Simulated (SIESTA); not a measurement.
# Energy of Zn along an even scaling of the cell

System: Zn (1 atom in the cell).
Method: Kohn-Sham DFT of a periodic cell, PBE, PseudoDojo 0.4 standard NC, numerical atomic orbitals, no spin polarisation (SIESTA 5.4.2).

The 7 runs differ only in the geometry, by an even scaling of the cell at fixed fractional positions. The structure derives from a Materials Project entry.

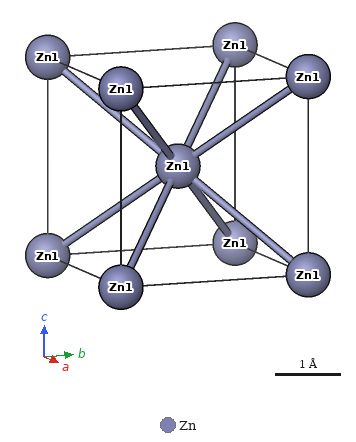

Figure 1. The structure of run 4 (ball-and-stick view of the cell 2 times as large as that of the calculation, set on its symmetry axes, seen slightly off an axis; atoms are numbered from 1 in the order of the input).

### Input of run 4
```
SystemName                      Zn
SystemLabel                     Zn
NumberOfSpecies                 1
NumberOfAtoms                   1
%block ChemicalSpeciesLabel
  1  30 Zn
%endblock ChemicalSpeciesLabel

UseStructFile                   true

%block kgrid.MonkhorstPack
   12   0   0  0.0
    0  12   0  0.0
    0   0  12  0.0
%endblock kgrid.MonkhorstPack
XC.Functional                   GGA
XC.Authors                      PBE
PAO.BasisSize                   DZP
PAO.EnergyShift                 0.002 Ry
Mesh.Cutoff                     800 Ry
OccupationFunction              FD
ElectronicTemperature           0.05 eV
MaxSCFIterations                120
SCF.MustConverge                false
SCF.Mixer.Method                Pulay
SCF.Mixer.Weight                0.25
SCF.Mixer.History               8
SCF.DM.Tolerance                5.0e-05
SCF.H.Tolerance                 1.0e-03 eV
WriteForces                     true
Charge.Mulliken                 end
Charge.Hirshfeld                end
Charge.Voronoi                  end
SaveRho                         true
SaveElectrostaticPotential      true
```

### File Zn.STRUCT_IN of run 4
```
  -1.5690370000     1.5690370000     1.5690370000
   1.5690370000    -1.5690370000     1.5690370000
   1.5690370000     1.5690370000    -1.5690370000
1
1  30    0.0000000000     0.0000000000     0.0000000000
```

Command:
```bash
siesta < Zn.fdf > Zn.out 2>&1
```

Run 3 has the same physical settings and fractional positions; its lattice vectors (Å) are:
```
  -1.558506    1.558506    1.558506
   1.558506   -1.558506    1.558506
   1.558506    1.558506   -1.558506
```

### Results, with one run withheld

```csv
run,volume per atom (Å³),"free energy per atom, from the lowest run given (meV)",pressure (GPa)
1,14.524,0.51,0.73
2,14.833,0.00,−0.15
3,15.142,?,?
4,15.451,8.39,−4.34
5,15.760,17.80,−5.29
6,16.069,28.59,−5.98
7,16.378,41.44,−7.34
```

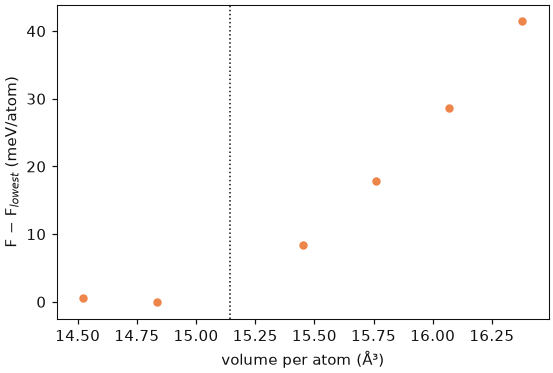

Figure 2. Free energy per atom of the runs given; the dotted line marks run 3.

Fit the runs given and predict run 3.

A cubic polynomial in V^(−2/3) (the Birch–Murnaghan form), fitted to the 6 runs given, misses them by at most 0.38 meV per atom. With x = V^(−2/3) − 0.16100 Å⁻², it reads F = 9.4742 − 3611.4 x + 3.1557e+05 x² + 2.7804e+06 x³ (meV per atom). At run 3 it gives 2.69 meV per atom, and the run itself gives 1.90. The slope of the fit gives a pressure −dF/dV of −2.37 GPa there, and the run prints −2.15 GPa. The two needn't agree exactly: the fit is approximate, and the printed stress carries an error of its own. The fit has its minimum at 14.740 Å³ per atom, where V d²F/dV² gives 96.3 GPa: the bulk modulus at this level, since symmetry fixes the shape and the positions.

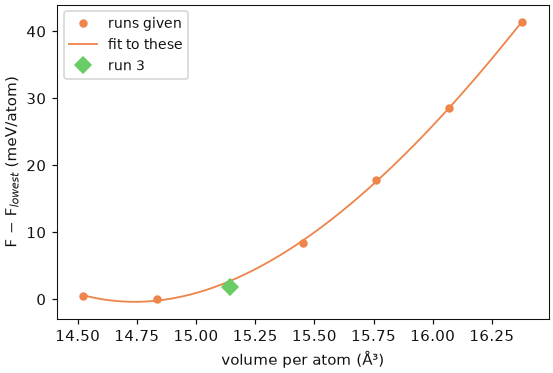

Figure 3. The fit and the withheld run.

### Some lines of the output (run 3)
```
[...]
outcell: Cell volume (Ang**3)        :     15.1421
stepf: Fermi-Dirac step function
siesta: Etot    =     -5683.612322
siesta: FreeEng =     -5683.614522
        iscf     Eharris(eV)        E_KS(eV)     FreeEng(eV)     dDmax    Ef(eV) dHmax(eV)
siesta: E_KS(eV) =            -5687.3444
siesta: E_KS - E_eggbox =     -5687.3444
siesta: Etot    =     -5687.344369
siesta: FreeEng =     -5687.347672
siesta:         Fermi =      -0.154037
siesta: Cell volume =         15.142083 Ang**3
    Orbital volume contribution        =           0.602827 eV
```

Notes: Points of doubt noted for this run: valence orbitals made in semicore potential. With a small basis of atomic orbitals these values can differ much from converged plane-wave results.

Time and hardware: 7 timed runs behind this (PBE single point) took 11 to 15 s of wall time each (median 12 s), on one thread of Arm Neoverse V2. The hosts were shared with other jobs.
